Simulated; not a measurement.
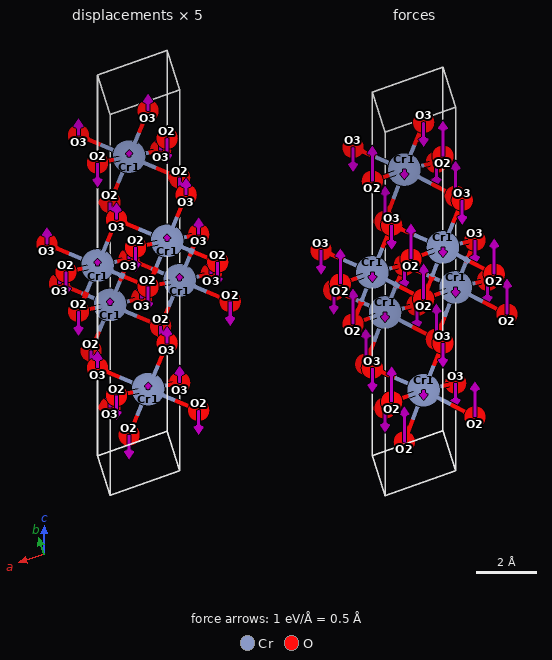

Left: solid CrO₂ (set up in R-3m) in its unrelaxed database cell, with purple arrows for the displacements applied to it (without the part that the change of the cell carries along). Right: the displaced structure with the computed forces. Besides, the cell is strained by −4.5 % along c and +1.5 % across it (volume −1.8 %). The picture is a ball-and-stick view of the conventional cell (3 times the calculation's cell), seen from a free direction. Lengths and directions refer to the drawn axes.

Level of theory: DFT PBE+D3(BJ), scalar-relativistic, plane waves, PAW. Settings: plane-wave cutoff 420 eV; k-point mesh 18 × 18 × 18; occupations gaussian; smearing width 0.1 eV; collinear spin.

### How do the forces relate to the distortion?

Atoms are displaced by up to 0.20 Å (root mean square over those that move 0.14 Å) relative to the cell: Cr1 0.06 Å along +c, O2 0.20 Å along −c. No relaxation follows. It costs 174 meV per atom. The pressure goes from −10.1 to −25.2 GPa. The principal stresses (compression positive) are −22.1 GPa along c and −26.8 GPa across it. The largest force is 2.8 eV/Å, on O2, along +c. The forces point straight back along the displacements (cosine −1.00). The absolute magnetisation per cell goes from 2.39 to 2.58 μB (net moment 2.00 and 2.00 μB). It is metallic before and after. Near-neighbour distances before and after: Cr–O 1.953 → 1.994 to 2.082 Å. The space group (tolerance 0.01 Å) goes from R-3m (No. 166) to R3m (No. 160).

Timing: of two timed runs behind this (PBE+D3(BJ) single point; inputs of 3 atoms), the shorter took 82 s of wall time and the longer 2.3 min, on one thread of Intel Xeon at 2.7 GHz. Launch command: `dft run input.yaml --threads 1 --pin off --max-ram 2560MiB --backend cpu --events-out ev --progress --plain --runs-dir out`. The hosts were shared, and the program was a development build.
